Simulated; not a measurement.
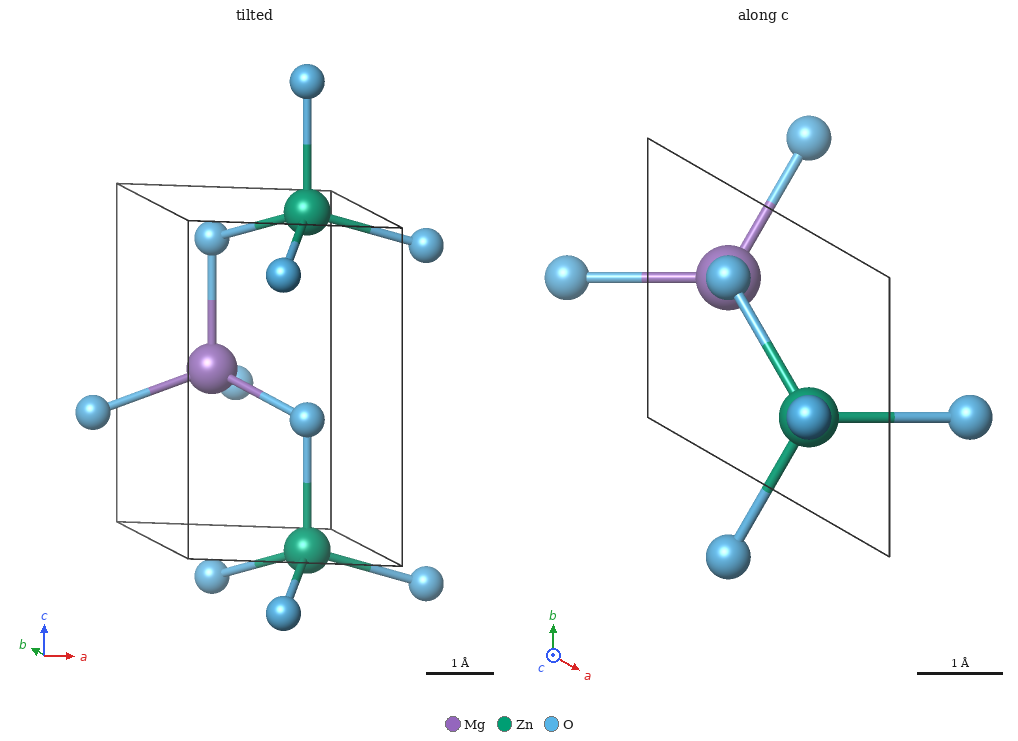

We look at a ball-and-stick model of the crystal slightly off an axis and along the c axis. The wireframe shows the conventional unit cell. A few atoms beyond the faces are included. Cell: a = 3.30 Å, b = 3.30 Å, c = 5.20 Å, α = 90.00°, β = 90.00°, γ = 120.00°.

Origin of the cell: a structure listed in the Materials Project. Earlier steps of the study may have refined or changed the cell and positions. The program was used for an electronic-structure calculation on it.

Q: Characterise what is shown.

A: The solid is MgZnO₂. The space group is P3m1 (No. 156); the lattice is primitive hexagonal. Content of the cell: 1 Mg, 1 Zn, 2 O (Z = 1). Around each Mg lie four O in a tetrahedral arrangement at about 2.0 Å. About every Zn there are four O in a tetrahedral arrangement at about 2.0 Å. O takes two kinds of site: 1b with three Zn and one Mg in a tetrahedral arrangement (about 2.0 Å to Zn, 2.0 Å to Mg); 1c with three Mg and one Zn in a tetrahedral arrangement (about 2.0 Å to Mg, 2.0 Å to Zn). The bonds build a three-dimensional framework.

Setup: unnamed code, DFT PBE, scalar-relativistic, plane waves, PAW; plane waves up to 420 eV, k-points on a 12×12×6 grid, Gaussian smearing of 0.02 eV, no spin polarisation.

Q: Classify it as metallic or gapped, with the value.

A: A semiconductor at this level, with a gap of 1.73 eV, direct.

Q: Predict the Bader charges.

A: Mg +1.71 e; Zn +1.19 e; O -1.56 to -1.33 e.

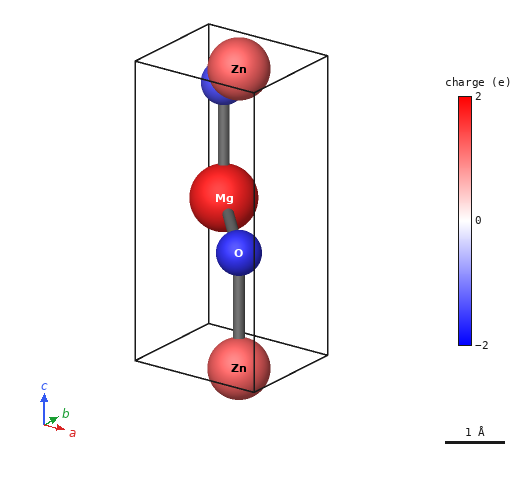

The atoms coloured by those charges. The run's cell of 4 atoms is drawn.

Q: Can this geometry be taken as optimised?

A: Yes. The largest force is 0.01 eV/Å. The pressure is 0.0 GPa, close to zero.

Timing: the PBE single point behind this (4 atoms in its input) needed 66 s of wall time on one thread of Arm Neoverse V2, with a peak memory of 0.46 GiB. Launch command: `dft run input.yaml --threads 1 --pin off --max-ram 2560MiB --backend cpu --events-out ev --progress --plain --runs-dir out`. The host was shared with other jobs. The program was a development build.
